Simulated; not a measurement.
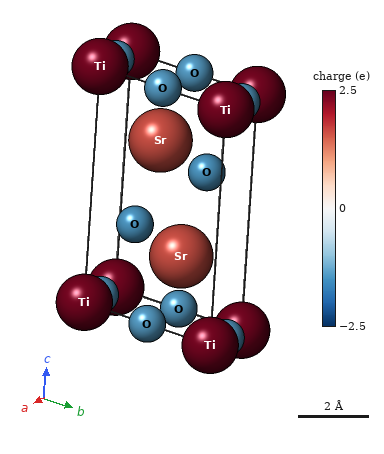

Drawn in the spheres-only manner and seen slightly off an axis. The outline marks the cell (the run's own, in a reduced setting). The atoms of this Sr$_{2}$TiO$_{4}$ cell are coloured by their Bader charge.

The calculation used an electronic-structure code, DFT, PAW plane waves, r2SCAN+U, with a 500 eV plane-wave basis, k-points about 0.38 Å⁻¹ apart, Fermi-Dirac smearing of 0.1 eV, U_eff = 3.00 eV on Ti d, collinear spins.

What do the colours say about charge transfer?

Answer. Most positive: Ti; most negative: O. Charges: about Sr +1.6 e; Ti +2.4 e; O -1.4 e.

The picture shows a structure as deposited in the Crystallography Open Database, scaled to 102.8 % of the listed volume; the geometry isn't optimised. It was the input of a calculation with the program.

At this level of theory the cell isn't at rest (force components up to 1.4 eV/Å), so its distances can differ from those at equilibrium, the more so the softer the solid.

The run behind this (7 atoms in its input) took 3.7 min of wall time on one thread (processor not recorded). The program was a development build.
